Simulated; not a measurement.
System: a (102) slab cut from HfS2 (P-3m1), unrelaxed, ended by Hf above and S below, 18 atoms in the cell.

```cif
data_structure
_symmetry_space_group_name_H-M 'P 1'
_symmetry_Int_Tables_number 1
_cell_length_a 3.5923
_cell_length_b 8.6065
_cell_length_c 27.5116
_cell_angle_alpha 90.000
_cell_angle_beta 90.000
_cell_angle_gamma 90.000
_cell_volume 850.57
loop_
_atom_site_label
_atom_site_type_symbol
_atom_site_fract_x
_atom_site_fract_y
_atom_site_fract_z
_atom_site_occupancy
S1 S 0.00000 0.29059 0.27261 1
S2 S 0.50000 0.97073 0.32276 1
Hf1 Hf 0.50000 0.26132 0.33675 1
S3 S 0.50000 0.55191 0.35074 1
S4 S 0.00000 0.23205 0.40089 1
Hf2 Hf 0.00000 0.52264 0.41488 1
S5 S 0.00000 0.81323 0.42887 1
S6 S 0.50000 0.49337 0.47901 1
Hf3 Hf 0.50000 0.78396 0.49300 1
S7 S 0.50000 0.07455 0.50700 1
S8 S 0.00000 0.75469 0.55714 1
Hf4 Hf 0.00000 0.04528 0.57113 1
S9 S 0.00000 0.33588 0.58512 1
S10 S 0.50000 0.01601 0.63527 1
Hf5 Hf 0.50000 0.30660 0.64926 1
S11 S 0.50000 0.59720 0.66325 1
S12 S 0.00000 0.27733 0.71340 1
Hf6 Hf 0.00000 0.56792 0.72739 1
```

Computed with an electronic-structure code: DFT PBEsol, scalar-relativistic, plane waves, PAW, no spin polarisation, 7×3×1 k mesh, Gaussian smearing of 0.05 eV.

What does the potential across the slab give for the work function?

The work function is 4.04 eV at the right face and 6.80 eV at the left. The vacuum level is 2.75 eV higher at the left than at the right, so the slab carries a dipole along its normal; the ramp in the vacuum, at or near the edge of the plot, is the dipole correction that keeps each side flat. The outermost atoms are 12.5 Å apart, which leaves 15.0 Å of vacuum in a cell 27.5 Å high.

The atoms aren't at rest in this cell (largest force 1.8 eV/Å), so the relaxed material can differ. Spin-orbit coupling is left out, which matters for Hf.

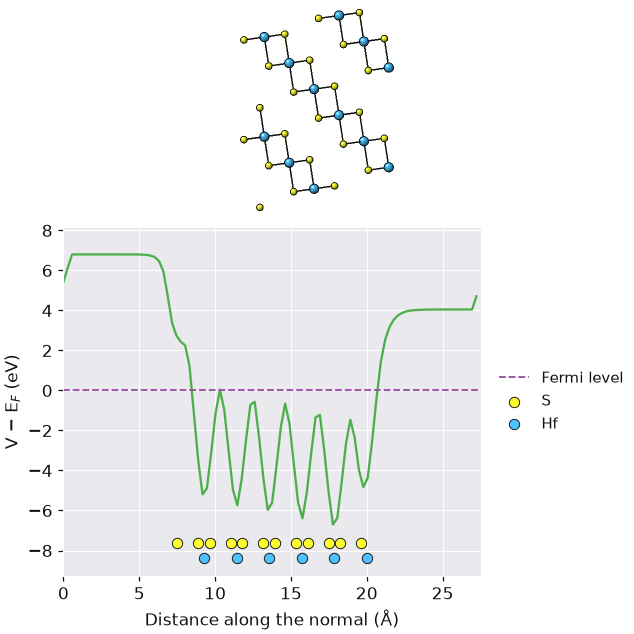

Plane-averaged electrostatic potential energy of an electron across the slab; circles at the bottom mark the heights of the atoms. The structure is drawn too.

The PBEsol single point behind this (18 atoms in its input) took 81 s of wall time on 2 threads of Intel Xeon at 2.7 GHz, with a peak memory of 1.8 GiB. Launch command: `dft run input.yaml --threads 2 --pin off --max-ram 5120MiB --backend cpu --events-out ev --progress --plain --runs-dir out`. The host was shared with other jobs. The program was a development build.
